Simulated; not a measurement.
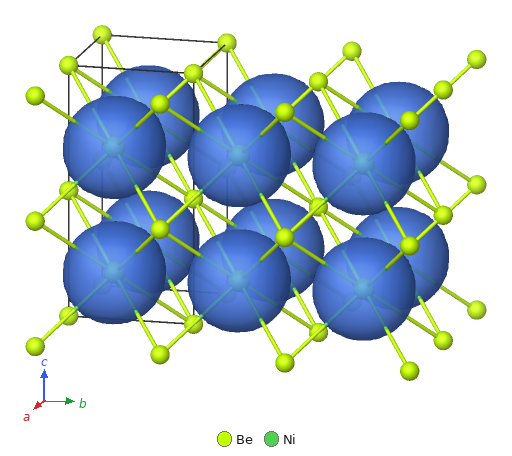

The picture shows: BeNi. Isosurface of the valence electron density at 0.4 e/Å³ (blue), seen slightly off an axis. Sticks mark near contacts.

Space group Pm-3m; a cell that goes back to a database of computed crystals (as listed there, or changed since), not necessarily the ambient phase; computed without spin polarisation.

Method: DFT PBE, scalar-relativistic, plane waves, PAW.

Core electrons are frozen (PAW), and the valence fields are smoothed inside the atomic spheres.

```
CELL_PARAMETERS angstrom
2.61111 0.00000 0.00000
0.00000 2.61111 0.00000
0.00000 0.00000 5.22223
ATOMIC_POSITIONS crystal
Be 0.00000 0.00000 0.50000
Be 0.00000 0.00000 0.00000
Ni 0.50000 0.50000 0.25000
Ni 0.50000 0.50000 0.75000
```

> Which contacts does the surface bridge?

At this value the density breaks into separate islands; it holds about 80 % of the electrons treated as valence (semicore included). It bridges none of the near contacts. It is pinched off along the shortest Be–Ni (2.26 Å) contacts. On the grid the lowest density along these lines, outside the cores, is 0.28 e/Å³ (Be–Ni, 2.26 Å).

> Does the calculation make it a metal, or give it a gap?

It is gapless in this calculation (a metal or semimetal).

Timing: the PBE single point behind this (4 atoms in its input) took 10 s of wall time on one thread of Arm Neoverse V1, with a peak memory of 0.39 GiB. Launch command: `dft run input.yaml --threads 1 --pin off --max-ram 2560MiB --backend cpu --events-out ev --progress --plain --runs-dir out`. The host was shared, and the program was a development build.
